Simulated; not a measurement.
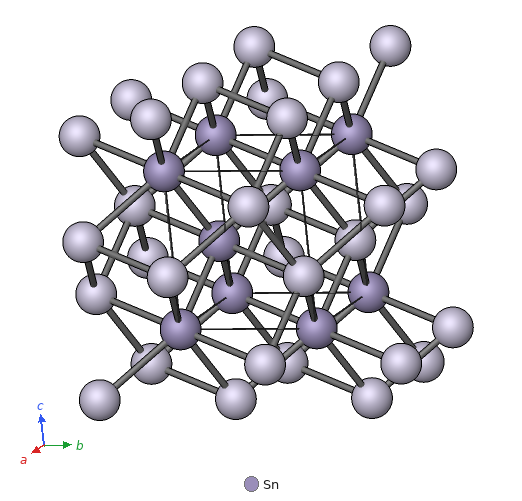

The crystal in a ball-and-stick representation, seen from a general direction. The parallelepiped is the simulation cell. Every bond is drawn to its end, so some atoms lie outside the box, in fainter colours.

Full input:
```yaml
crystal:
  lattice:
    - [-2.9401404553, 2.9401404553, 1.5513229292]
    - [2.9401404553, -2.9401404553, 1.5513229292]
    - [2.9401404553, 2.9401404553, -1.5513229292]
  atoms:
    - { symbol: Sn, position: [0.75, 0.25, 0.5] }
    - { symbol: Sn, position: [0.0, 0.0, 0.0] }
basis:
  ecutwfc: 420
kpoints:
  mp_grid: { grid: [16, 16, 16] }
hamiltonian:
  xc: pbesol
scf:
  occupations: { method: gaussian, width: 0.15 }
output:
  forces: true
  stress: true
  eigenvalues: true
  write_density: true
  write_potential: true
  elf: true
  volumetric_format: npy
```
Run as:
```sh
dft run input.yaml --threads 1 --pin off --max-ram 2560MiB --backend cpu --events-out ev --progress --plain --runs-dir out
```

Calculation details: unnamed code, DFT PBEsol, scalar-relativistic, plane waves, PAW; 420 eV cutoff, Brillouin-zone sampling on a 16×16×16 mesh, Gaussian smearing of 0.15 eV, no spin polarisation.

**Is it conducting or gapped at this level?**

No gap: in this calculation bands cross the Fermi level.

**How far is the cell from zero pressure?**

The computed pressure is 0.1 GPa, close to zero. The stress isn't hydrostatic: its largest component is 1.4 GPa in size.

The model was built from a structure listed in the Materials Project. The cell was then strained or its atoms displaced on purpose. An electronic-structure calculation with the program was run on it.

The PBEsol single point behind this (2 atoms in its input) took 24 s of wall time on one thread of Intel Xeon Platinum 8259CL (Skylake/Cascade Lake), with a peak memory of 0.57 GiB. The host was shared, and the program was a development build.
